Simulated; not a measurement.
# MnPd (Pm-3m): relaxation of cell and atoms with RPBE+D3(BJ)

Aim: the relaxation of cell and atoms of MnPd with RPBE+D3(BJ).

Program: an electronic-structure code. These are calculated values, not measurements. Logs are shortened: lines on timing, memory, paths and dates and some standing lists are left out, and cuts for length are marked.

## Step 1: The crystal as given

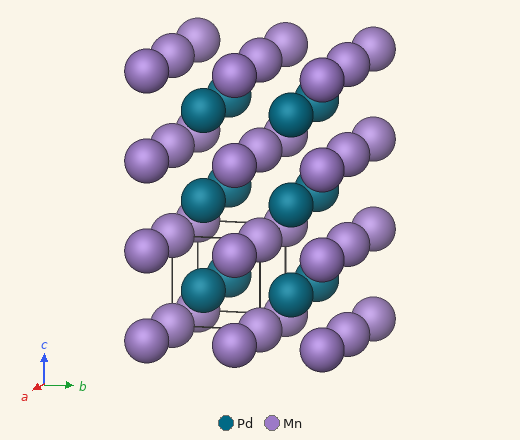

The structure, seen slightly off an axis (palladium blue, manganese light purple).

The cell comes from a database or a generator and needn't be the stable form of this composition.

## Step 2: Relaxation of cell and atoms, RPBE+D3(BJ), collinear spin, ferromagnetic start

The input, input.yaml:

```yaml
crystal:
  lattice:
    - [3.11012508, 0.0, 0.0]
    - [0.0, 3.11012508, 0.0]
    - [0.0, 0.0, 3.11012508]
  atoms:
    - { symbol: Pd, position: [0.5, 0.5, 0.5] }
    - { symbol: Mn, position: [0.0, 0.0, 0.0], spin: 4.0 }
hamiltonian:
  xc: rpbe
  pseudopotentials: { kind: paw }
  dispersion: d3bj
magnetization:
  spin_polarized: true
kpoints:
  mp_grid: { grid: [9, 9, 9] }
scf:
  occupations: { method: fermi_dirac, width: 0.05 }
output:
  forces: true
  stress: true
  eigenvalues: true
relax:
  f_tol: 0.01
  max_steps: 40
  cell: { stress_tol: 0.05 }
```

Potentials or basis: built-in PAW.

Started as:

```sh
$ dft run input.yaml --threads 2 --pin off --max-ram 5632MiB --backend cpu --events-out ev --progress --plain --runs-dir out
```

Standard output:

```text
Warning: RAYON_NUM_THREADS=2 ignored (pool sized by the plan → 2); use --threads N
Engine: dft, aarch64-unknown-linux-gnu
Pseudopotentials: kind: paw
Pseudopotential: Pd, paw, valence charge 18, recommended cutoff 420 eV (normal), Pd.paw
Pseudopotential: Mn, paw, valence charge 15, recommended cutoff 420 eV (normal), Mn.paw
Functional definition: RPBE
  parameter kappa = 0.804
  parameter beta = 0.06672455060314922
  exchange = rpbe_x(kappa = kappa, mu = beta*pi^2/3)
  correlation = pbe_c(beta = beta)
Crystal: 2 atoms, lattice volume = 30.084 Å³
Basis set: ecut = 420 eV, 619 PW (Γ), exchange–correlation on 48×48×48 points (8 copies of the dense FFT grid, shifted against one another)
Bands: 23, of which v1, the nominal top of the filled ones, is band 17 counted from 1 (16 counted from 0)
Symmetry: 48 space group operations
Space group: Pm-3m (ITA 221), of the structure as read, at distance tolerance 3.1e-5 Å
Magnetic group: BNS 221.92 (UNI 1594), of the structure as read, at distance tolerance 3.1e-5 Å
k-points: 35 of 729
Non-local potential: Pd, projectors of the file, l = 0: 2, l = 1: 2, l = 2: 2, l = 3: 1
Non-local potential: Mn, projectors of the file, l = 0: 3, l = 1: 2, l = 2: 3, l = 3: 1
PAW form: soft (Blöchl's): semilocal exchange-correlation on the pseudo side does not see the compensation charge
PAW frozen core: Pd, regenerated for the run's functional, and the local potential with it (the file was generated under x = pbe(κ = 0.804, μ = 0.2195149727645171), c = pbe(β = 0.06672455060314922))
PAW frozen core: Mn, regenerated for the run's functional, and the local potential with it (the file was generated under x = pbe(κ = 0.804, μ = 0.2195149727645171), c = pbe(β = 0.06672455060314922))
PAW one-centre angular grid: Pd, 590 points (default); XC on 64 Gauss nodes
PAW one-centre angular grid: Mn, 590 points (default); XC on 64 Gauss nodes
Initial density: superposition of atomic densities (chi_scale 0.1, normalization cell)
Starting moments: Σ|m| = 4 μB on 1 of 2 sites
Initial wavefunctions: pseudopotential atomic-orbital guess
Functional: x = rpbe, c = pbe(β = 0.06672455060314922)
SCF iter   1: F=—  HF=-10890.733227 eV  |F-HF|=—  |Δ(HF+E_count)|=         —  Δρ=1.30e-1 (↑8.44e-2 ↓1.30e-1)  dr2=1.87e1  dr2_m=2.98e-1  M=4.462 μB ∫|m|=4.479 μB  β_m=0.30  ethr=3.10e-3  ⟨swp⟩=4.9  Hψ=6166  notcnv=0
Mixer restart at iter 1: flushing history
preconditioner: auto → none  [metal: Δε(μ)=0.042 eV  Ē_g=8.220 eV  σ=0.050 eV  W_gap=0.20  n_scr=6 (ndim 8)  ℏωp=27.9 eV  f_vac=0.000  D(μ)=1.72/eV (n_scr^D=18)  sad-step TF]
SCF iter   2: F=—  HF=-10889.352210 eV  |F-HF|=—  |Δ(HF+E_count)|=    1.38e0  Δρ=4.94e-2 (↑2.79e-2 ↓4.94e-2)  dr2=2.39e0  dr2_m=8.09e-2  M=4.378 μB ∫|m|=4.414 μB  β_m=0.37  ethr=3.10e-3  ⟨swp⟩=2.9  Hψ=3666  notcnv=0  defer=41
SCF iter   3: F=—  HF=-10889.117290 eV  |F-HF|=—  |Δ(HF+E_count)|=   2.35e-1  Δρ=1.85e-2 (↑1.85e-2 ↓1.31e-2)  dr2=9.96e-2  dr2_m=2.98e-2  M=4.347 μB ∫|m|=4.406 μB  β_m=0.48  ethr=3.10e-3  ⟨swp⟩=2.3  Hψ=2830  notcnv=0  defer=46
SCF iter   4: F=—  HF=-10889.135548 eV  |F-HF|=—  |Δ(HF+E_count)|=         —  Δρ=1.02e-2 (↑5.25e-3 ↓1.02e-2)  dr2=1.88e-2  dr2_m=1.05e-2  M=4.388 μB ∫|m|=4.459 μB  β_m=0.48  ethr=3.02e-4  ⟨swp⟩=2.4  Hψ=3208  notcnv=0  defer=49
[... 93 lines left out ...]
basis re-selected at this cell: Δ(F+E_penalty+E_count) = -3.358e-9 eV, ΔP = +0.000 GPa vs the last step (what re-selecting the basis moved, of the pressure what is left beyond the Pulay correction that the steps carried, after the strain that the cell walked since its last selection, with what the two solves' SCF thresholds leave and, on support functions, any second-order correction that the steps lacked; it is no measure of the basis error at this ecutwfc). This SCF's stress stands 1.77e-4 GPa from its target on what of the cell is left free (relax.cell.stress_tol is 5.00e-2 GPa) and its largest allowed force component is 5.26e-30 eV/Å (relax.f_tol is 1.00e-2 eV/Å): within both
SCF converged after 7 iterations
Magnetization: 4.2978 μB (18.6489 up, 14.3511 down)
Absolute magnetization: 4.3577 μB (∫|ρ↑−ρ↓|, with the PAW one-centre terms)
Spin contamination: 0.0695 ħ² per cell (⟨S²⟩ above its minimum at these occupations)
Per-site moments (μB) at R_I (Å): [(0.4181352625865284, 1.059995754317887), (3.7183580524322366, 1.059995754317887)]
Free energy (F): -10889.463092 eV
Harris-Foulkes:  -10889.463092 eV  (|F-HF|=3.64e-12)
Internal energy: -10889.450541 eV  (E = F + TS)
E sigma→0 (E₀):  -10889.456817 eV
Entropy (-TS):   -0.012551 eV (-6.276 meV/atom)
Fermi energy:    20.742513 eV
--- Per-component energies (eV) ---
  E_band       = -298.250944
  E_kinetic    = 821.089359
  E_local      = -3383.155777  (includes V_loc(G=0)·N_el)
  E_nonlocal   = 462.750655
  E_hartree    = 1396.520606
  E_xc         = -284.276627
  E_vxc        = -359.195714  (∫ρ·V_xc dr)
  E_paw        = -5066.449802  (= ΣΔE_a)
  E_vpaw       = -632.780746  (= ΣTr[D̂ρ^β])
  E_aug_tail   = 0.000144  (compensation charges beyond the density's cutoff)
  E_ewald      = -4830.396959
  E_disp       = -5.373610  (pairwise vdW)
  E_core_change = -0.158529  (= ΣΔE_core)
  E_smearing   = -0.012551  (= −TS)
  E_closure    = 0.000000  (closes the sum)
  Σ components = -10889.463092   (vs F -10889.463092, Δ=0.00e0)
--- Forces (eV/Å), atoms counted from 1 ---
  atom   1  Pd    -0.00000000    -0.00000000     0.00000000
  atom   2  Mn     0.00000000    -0.00000000    -0.00000000
  max |Σ_I F_I| component: 6.31e-30 eV/Å
--- Stress (GPa, compression-positive) ---
        0.000177      -0.000000      -0.000000
       -0.000000       0.000177       0.000000
       -0.000000       0.000000       0.000177
  P = ⅓ Tr σ = 0.0002 GPa (0.002 kbar)
--- Band table (eV; the first three rows and the last of 70) ---
  k-point 0 ↑: bands = ["-64.6596", "-60.5715", "-30.3859", "-30.3859", "-30.3859", "-29.2102", "-29.2102", "-29.2102", "11.7852", "14.3019", "14.3019", "16.9956", "16.9956", "16.9956", "18.8908", "18.8908", "20.1129", "20.1129", "20.1129", "29.0597", "29.0597", "29.0597", "36.3082"]
  k-point 1 ↑: bands = ["-64.6587", "-60.5711", "-30.3941", "-30.3818", "-30.3818", "-29.2212", "-29.2131", "-29.2131", "12.0346", "14.4126", "14.4513", "16.9824", "16.9824", "17.0750", "18.7470", "18.9463", "19.8494", "19.8494", "20.0142", "27.8187", "29.6121", "29.6121", "36.1543"]
  k-point 2 ↑: bands = ["-64.6564", "-60.5702", "-30.4151", "-30.3714", "-30.3714", "-29.2490", "-29.2206", "-29.2206", "12.7397", "14.7322", "14.8440", "16.9616", "16.9616", "17.3039", "18.3427", "19.1038", "19.2482", "19.2482", "19.7364", "25.4116", "31.0704", "31.0704", "35.7684"]
  k-point 34 ↓: bands = ["-64.2649", "-56.4543", "-30.0626", "-30.0615", "-30.0615", "-25.2446", "-25.2446", "-25.2432", "15.6627", "15.7553", "15.7553", "18.7842", "18.7842", "19.3081", "20.0369", "20.0369", "23.3871", "23.3871", "27.8657", "29.1927", "29.1927", "30.1136", "31.1124"]
--- Relaxed structure (5 steps of the walk, 5 accepted, 2 SCFs on fresh bases) ---
  F+E_penalty+E_count = -10889.46309250 eV   max|allowed force component| = 5.259e-30 eV/Å   (the final SCF, on the basis selected at the relaxed cell)
  cell:  # Å, volume = 26.1245 Å³
    - [2.967218589552933, 1.1575641436577448e-33, 5.456801509097168e-34]
    - [8.967611303553067e-34, 2.967218589552933, -2.5679065925163143e-34]
    - [7.703719777548943e-34, -2.5679065925163143e-34, 2.967218589552933]
  atoms:
    - { symbol: Pd, position: [0.49999999999999994, 0.49999999999999994, 0.49999999999999994] }
    - { symbol: Mn, position: [1.8577355201294655e-34, 6.127947028217012e-36, 5.1603764448042595e-36] }
```

Wall time 11 s (2 threads of Arm Neoverse V2, shared host); peak memory 0.33 GiB.

Results:

```
Free energy                            : -10889.4631 eV
Relaxed volume                         : 13.06 Å³/atom
Relaxed cell                           : a = 2.967 Å, b = 2.967 Å, c = 2.967 Å, α = 90.00°, β = 90.00°, γ = 90.00°
Space group after relaxing (to 0.05 Å) : Pm-3m (No. 221)
Energy gained by relaxing              : 159.1 meV/atom
Ionic steps                            : 7
Pressure after relaxing                : 0.0 GPa
Band gap on the k mesh                 : none (metal or under the smearing width)
Net moment                             : 4.30 μB per cell
Absolute moment                        : 4.36 μB per cell
Site moments                           : Pd +0.42; Mn +3.72 μB
```

The path:
| step | energy change (eV) | largest force (eV/Å) | volume (Å³) |
| --- | --- | --- | --- |
| 1 | 0.0000 | 0.0000 | 30.08 |
| 2 | -0.3207 | 0.0000 | 25.90 |
| 3 | -0.3217 | 0.0000 | 26.18 |
| 4 | -0.3219 | 0.0000 | 26.12 |
| 5 | -0.3182 | 0.0000 | 26.12 |
| 6 | -0.3182 | 0.0000 | 26.12 |
| 7 | -0.3182 | 0.0000 | 26.12 |

Final structure:
```xyz
2
Lattice="2.9672 0.0000 0.0000 0.0000 2.9672 0.0000 0.0000 0.0000 2.9672" Properties=species:S:1:pos:R:3 pbc="T T T"
Pd    1.4836    1.4836    1.4836
Mn    0.0000    0.0000    0.0000
```

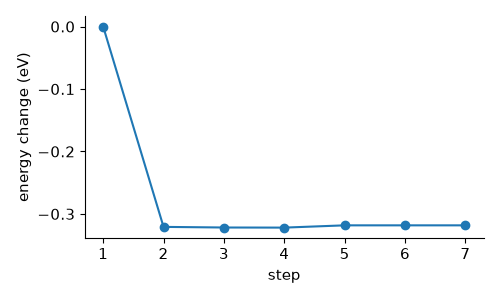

Energy along the run.

Caveat: the plane-wave basis is chosen anew once the cell has moved, so the energies of steps on either side of that aren't comparable; pairwise dispersion overbinds metals, which lowers pressure and volume; the PAW data sets come from PBE, with cores solved anew for the run's functional, which leaves a small shift of forces and pressure.
